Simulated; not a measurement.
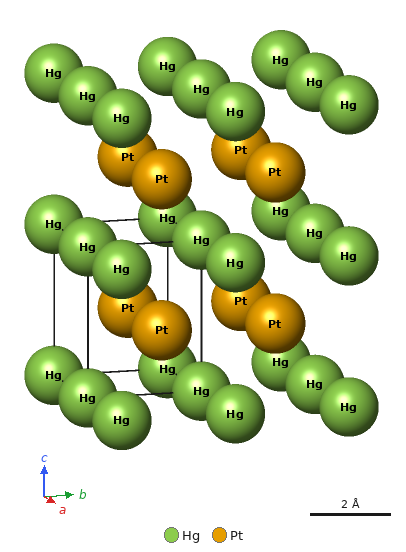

The starting point is solid HgPt (set up in P4/mmm). The picture is a spheres-only view of the cell of the calculation, repeated 2 × 2 × 2 with one cell outlined, seen slightly off an axis.

Theory: DFT PBEsol, scalar-relativistic, plane waves, PAW. Settings: plane-wave cutoff 420 eV; k-point mesh 14 × 14 × 12; occupations gaussian; smearing width 0.1 eV; no spin polarisation.

The variant: The volume is changed by +3.0 %. The atoms are relaxed in that cell.

**Predict the response.**

The energy rises by 8.0 meV per atom. Pressure: 0.0 GPa before, −4.8 GPa after. The drawn cell changes as follows: a = b 2.977 → 3.007 Å (+1.0 %), c 3.872 → 3.910 Å (+1.0 %); the volume changes by +3.0 %. The atoms keep their places relative to the cell (all moves are under 0.005 Å). Some distances before and after: Hg–Hg 2.977 → 3.007 Å, Pt–Pt 2.977 → 3.007 Å, Hg–Pt 2.860 → 2.888 Å. The space group stays P4/mmm (No. 123).

Wall-clock times with 2 atoms in the input: PBEsol fixed-volume relaxation, 25 s; PBEsol single point, 42 s. They ran on one thread of Arm Neoverse V1. This isn't a like-for-like benchmark. The hosts were shared with other jobs. The program was a development build.
